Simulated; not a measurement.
# AlRh (P4/mmm): notebook

Runs on AlRh. Level: PBE. Tasks: relaxation of the atoms.

Everything below comes from runs of the program. Logs are shortened: lines on timing, memory, paths and dates and some standing lists are left out, and cuts for length are marked.

### Step 1. The cell of the first run

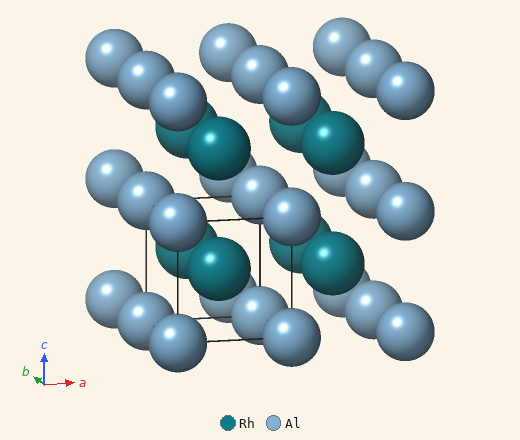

The structure, seen slightly off an axis (rhodium blue, aluminium light blue).

The cell comes from a database or a generator and needn't be the stable form of this composition.

### Step 2. Relaxation of the atoms, PBE (strained by -4 %)

The input, input.yaml:

```yaml
crystal:
  lattice:
    - [2.8582295712, 0.0, 0.0]
    - [0.0, 2.97732247, 0.0]
    - [0.0, 0.0, 2.97732247]
  atoms:
    - { symbol: Rh, position: [0.5, 0.5, 0.5] }
    - { symbol: Al, position: [0.0, 0.0, 0.0] }
hamiltonian:
  xc: pbe
  pseudopotentials: { kind: paw }
kpoints:
  mp_grid: { grid: [9, 9, 9] }
scf:
  occupations: { method: fermi_dirac, width: 0.05 }
output:
  forces: true
  stress: true
  eigenvalues: true
relax:
  f_tol: 0.01
  max_steps: 40
```

Potentials or basis: built-in PAW.

On the command line:

```bash
dft run input.yaml --threads 2 --pin off --max-ram 5632MiB --backend cpu --events-out ev --progress --plain --runs-dir out
```

The log of the run:

```text
Warning: output.stress: scf.convergence.dr2_threshold = 1e-7 eV (the SCF's general default) is looser than the 2e-10 eV advised for a printed stress (1e-10 eV for each atom of the cell: 2). What an SCF threshold leaves in a stress goes as its square root, and in the free energy as the threshold itself, and one threshold admits the most on a small cell: of the crystals measured, under no hybrid functional and no lock of the moments, on runs that ended without the residual-converged pass, on stresses that held no estimate of that error, the worst erred by over 100 MPa in a component at 1e-7 eV an atom and by under 5 at 1e-10. Every solve of this run answers to scf.convergence.dr2_threshold, and the tensor of one is reported: a single SCF on the reported geometry and on this run's grids (its basis.xc_grid and basis.ecutrho_ratio typed), with scf.convergence.dr2_threshold at 2e-10 eV or tighter, prints it and tightens no other solve. Else set scf.convergence.dr2_threshold to 2e-10 eV or tighter. The threshold is an SCF's pass mark: one that does not reach it within its budget of iterations ends unconverged, or closes short of it on a stop that the run arms, and scf.convergence.dr2_threshold's page says what that costs each kind of run
Warning: RAYON_NUM_THREADS=2 ignored (pool sized by the plan → 2); use --threads N
Engine: dft, x86_64-unknown-linux-gnu
Pseudopotentials: kind: paw
Pseudopotential: Rh, paw, valence charge 17, recommended cutoff 420 eV (normal), Rh.paw
Pseudopotential: Al, paw, valence charge 3, recommended cutoff 420 eV (normal), Al.paw
Functional definition: PBE
  parameter kappa = 0.804
  parameter beta = 0.06672455060314922
  exchange = pbe_x(kappa = kappa, mu = beta*pi^2/3)
  correlation = pbe_c(beta = beta)
Crystal: 2 atoms, lattice volume = 25.337 Å³
Basis set: ecut = 420 eV, 477 PW (Γ), exchange–correlation on 40×40×40 points (8 copies of the dense FFT grid, shifted against one another)
Bands: 14, of which v1, the nominal top of the filled ones, is band 10 counted from 1 (9 counted from 0)
Symmetry: 16 space group operations
Space group: P4/mmm (ITA 123), of the structure as read, at distance tolerance 2.9e-5 Å
k-points: 75 of 729
Non-local potential: Rh, projectors of the file, l = 0: 3, l = 1: 2, l = 2: 2, l = 3: 1
Non-local potential: Al, projectors of the file, l = 0: 2, l = 1: 2, l = 2: 1
PAW form: soft (Blöchl's): semilocal exchange-correlation on the pseudo side does not see the compensation charge
PAW one-centre angular grid: Rh, 590 points (default); XC on 64 Gauss nodes
PAW one-centre angular grid: Al, 110 points (default); XC on 64 Gauss nodes
Initial density: superposition of atomic densities (neutral atoms: chi_scale 0, normalization atom), corrected by the library's trained network
Initial wavefunctions: pseudopotential atomic-orbital guess
Functional: x = pbe(κ = 0.804, μ = 0.2195149727645171), c = pbe(β = 0.06672455060314922)
SCF iter   1: F=—  HF=-6942.453183 eV  |F-HF|=—  |Δ(HF+E_count)|=         —  Δρ=4.85e-3  dr2=2.24e-3  ethr=1.77e-3  ⟨swp⟩=5.1  Hψ=5231  notcnv=0
preconditioner: auto → none  [metal: Δε(μ)=0.058 eV  Ē_g=9.688 eV  σ=0.050 eV  W_gap=0.28  n_scr=6 (ndim 8)  ℏωp=25.6 eV  f_vac=0.000  D(μ)=0.45/eV (n_scr^D=0)  sad-step TF]
SCF iter   2: F=—  HF=-6942.453430 eV  |F-HF|=—  |Δ(HF+E_count)|=   2.47e-4  Δρ=2.41e-3  dr2=6.51e-4  ethr=1.12e-5  ⟨swp⟩=2.2  Hψ=2041  notcnv=0
SCF iter   3: F=—  HF=-6942.453337 eV  |F-HF|=—  |Δ(HF+E_count)|=   9.30e-5  Δρ=2.15e-4  dr2=3.72e-6  ethr=3.25e-6  ⟨swp⟩=2.7  Hψ=1726  notcnv=0
SCF iter   4: F=—  HF=-6942.453297 eV  |F-HF|=—  |Δ(HF+E_count)|=   4.00e-5  Δρ=2.88e-5  dr2=1.21e-7  ethr=1.86e-8  ⟨swp⟩=2.7  Hψ=1834  notcnv=0
iter 5 did not close the SCF: its close was put off for the readings that it lacked (scf_convergence_deferred on its scf_iter line)
SCF iter   5: F=-6942.453297 eV  HF=-6942.453297 eV  |F-HF|=3.27e-11  |Δ(HF+E_count)|=   1.94e-8  Δρ=4.54e-6  dr2=1.54e-9  ethr=6.05e-10  ⟨swp⟩=2.5  Hψ=1478  notcnv=0
SCF iter   6: F=-6942.453297 eV  HF=-6942.453297 eV  |F-HF|=1.90e-10  |Δ(HF+E_count)|=  1.90e-10  Δρ=1.32e-6  dr2=3.00e-10  ethr=7.69e-12  ⟨swp⟩=1.3  Hψ=3189  notcnv=0
SCF 1 converged in 6 iterations: F = -6942.453297 eV  dr2 = 3.00e-10
relax step   1: F+E_penalty+E_count = -6942.45329726 eV  Δ(F+E_penalty+E_count) = +0.000e0 eV  max|allowed force component| = 6.114e-30 eV/Å  Δτ_max = 0.0000 Å  (6 SCF iters, accepted)
SCF converged after 6 iterations
Free energy (F): -6942.453297 eV
Harris-Foulkes:  -6942.453297 eV  (|F-HF|=1.90e-10)
Internal energy: -6942.449461 eV  (E = F + TS)
E sigma→0 (E₀):  -6942.451379 eV
Entropy (-TS):   -0.003836 eV (-1.918 meV/atom)
Fermi energy:    17.936663 eV
--- Per-component energies (eV) ---
  E_band       = -130.373382
  E_kinetic    = 605.412444
  E_local      = -2127.747693  (includes V_loc(G=0)·N_el)
  E_nonlocal   = 365.032534
  E_hartree    = 807.835226
  E_xc         = -265.203752
  E_vxc        = -312.284322  (∫ρ·V_xc dr)
  E_paw        = -4055.412559  (= ΣΔE_a)
  E_vpaw       = -276.458550  (= ΣTr[D̂ρ^β])
  E_aug_tail   = 0.000881  (compensation charges beyond the density's cutoff)
  E_ewald      = -2272.366541
  E_smearing   = -0.003836  (= −TS)
  E_closure    = -0.000000  (closes the sum)
  Σ components = -6942.453297   (vs F -6942.453297, Δ=0.00e0)
--- Forces (eV/Å), atoms counted from 1 ---
  atom   1  Rh     0.00000000     0.00000000     0.00000000
  atom   2  Al     0.00000000     0.00000000     0.00000000
  max |Σ_I F_I| component: 1.30e-29 eV/Å
--- Stress (GPa, compression-positive) ---
       22.342043      -0.000000       0.000000
       -0.000000      11.120507       0.000000
        0.000000       0.000000      11.120507
  P = ⅓ Tr σ = 14.8610 GPa (148.610 kbar)
--- Band table (eV; the first three rows and the last of 75) ---
  k-point 0: bands = ["-60.9705", "-28.8644", "-28.8644", "-28.7770", "6.8337", "12.7080", "12.7311", "16.0131", "16.2988", "16.2988", "22.7535", "22.7535", "24.0899", "27.5644"]
  k-point 1: bands = ["-60.9692", "-28.8823", "-28.8630", "-28.7756", "7.0694", "12.7805", "12.7986", "15.7758", "16.0995", "16.3216", "21.6482", "23.1907", "24.4838", "27.1871"]
  k-point 2: bands = ["-60.9661", "-28.9274", "-28.8593", "-28.7721", "7.7522", "12.8478", "12.9889", "15.2578", "15.6499", "16.3800", "19.8483", "24.3060", "25.5148", "26.2093"]
  k-point 74: bands = ["-60.9333", "-28.9706", "-28.9704", "-28.9645", "11.6992", "11.8854", "11.9176", "17.0707", "17.3140", "19.7040", "20.3488", "20.9902", "21.2033", "24.9380"]
--- Relaxed structure (1 steps of the walk, 1 accepted, 0 SCFs on fresh bases) ---
  F+E_penalty+E_count = -6942.45329726 eV   max|allowed force component| = 6.114e-30 eV/Å
  atoms:
    - { symbol: Rh, position: [0.5, 0.5, 0.5] }
    - { symbol: Al, position: [0.0, 0.0, 0.0] }
```

Wall time 0.7 s (2 threads of Intel Xeon Platinum 8488C (Sapphire Rapids), shared host); peak memory 0.37 GiB.

What came out:

```yaml
Free_energy: -6942.4533 eV
Pressure_after_relaxing: 14.9 GPa
Band_gap_on_the_k_mesh: none (metal or under the smearing width)
```

Stress tensor (GPa, compression positive):
```
22.34  0.00  0.00
 0.00 11.12  0.00
 0.00  0.00 11.12
```

Final structure:
```xyz
2
Lattice="2.8582 0.0000 0.0000 0.0000 2.9773 0.0000 0.0000 0.0000 2.9773" Properties=species:S:1:pos:R:3 pbc="T T T"
Rh    1.4291    1.4887    1.4887
Al    0.0000    0.0000    0.0000
```

Caveat: the relaxation stopped at its first step, so nothing moved; the thresholds are loose for stress.

### Step 3. Relaxation of the atoms, PBE (strained by -2 %)

input.yaml, as its differences from that of step 2:

```diff
@@ -2,3 +2,3 @@
   lattice:
-    - [2.8582295712, 0.0, 0.0]
+    - [2.9177760206, 0.0, 0.0]
     - [0.0, 2.97732247, 0.0]
```

Potentials or basis: built-in PAW.

On the command line:

```bash
dft run input.yaml --threads 2 --pin off --max-ram 5632MiB --backend cpu --events-out ev --progress --plain --runs-dir out
```

Run time: 0.66 s. Hardware: 2 threads of Intel Xeon Platinum 8488C (Sapphire Rapids), shared host; peak memory 0.37 GiB.

The run converged. Its results:

```
Free energy             : -6942.5111 eV
Pressure after relaxing : 9.5 GPa
Band gap on the k mesh  : none (metal or under the smearing width)
```

Stress tensor (GPa, compression positive):
```
12.95  0.00  0.00
 0.00  7.78  0.00
 0.00  0.00  7.78
```

Final structure:
```xyz
2
Lattice="2.9178 0.0000 0.0000 0.0000 2.9773 0.0000 0.0000 0.0000 2.9773" Properties=species:S:1:pos:R:3 pbc="T T T"
Rh    1.4589    1.4887    1.4887
Al    0.0000    0.0000    0.0000
```

Levels at points of the mesh, in eV from the Fermi level:
```csv
k point,band 7,band 8,band 9,band 10,band 11,band 12,band 13,band 14
"(0.00, 0.00, 0.00)",-5.05,-1.79,-1.65,-1.65,4.97,4.97,5.62,9.63
```

Caveat: the relaxation stopped at its first step, so nothing moved; the thresholds are loose for stress.
